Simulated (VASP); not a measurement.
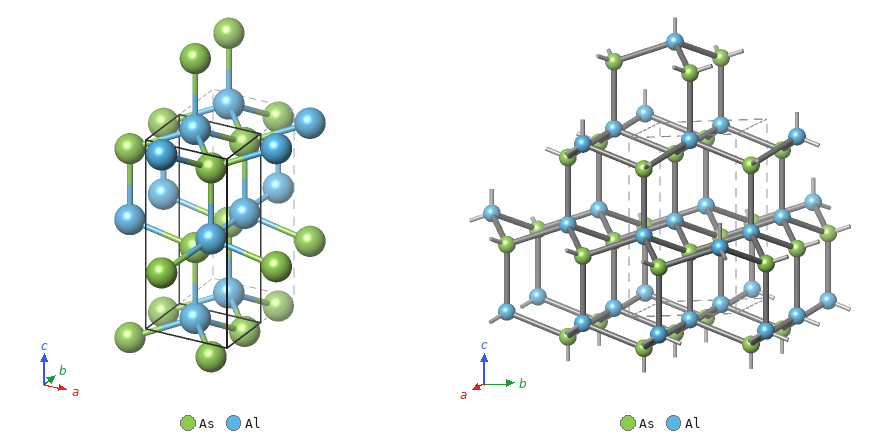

Left: the structure. Right: its underlying net. Nodes are coloured by element. Short stubs are edges that leave the cut-out.

The compound is AlAs (space group P6_3mc, No. 186), taken as a cell listed in the Materials Project, as set up for an electronic-structure calculation.

Bonds are taken as Al–As below 2.8 Å; no other contact counts. Atoms with one bond or none are removed and atoms with two bonds are replaced by edges, until no such atom is left.

The result is a uninodal 4-connected, three-periodic net: As and Al are 4-connected nodes. It is the lon net, known from lonsdaleite, wurtzite and tridymite. It is a single net, without interpenetration.

```json
{"node": "As and Al", "links": "4", "point symbol": "6⁶", "coordination sequence": "4 12 25 44 67 96 130 170 214 264"}
```

Time and hardware: the PBE single point behind this (4 atoms in its input) took 23 s of wall time on one MPI rank of AMD EPYC 9R45 (Zen 5). The command was `mpirun -np 1 vasp_std > vasp.out`. The host was shared, so the time is rough.
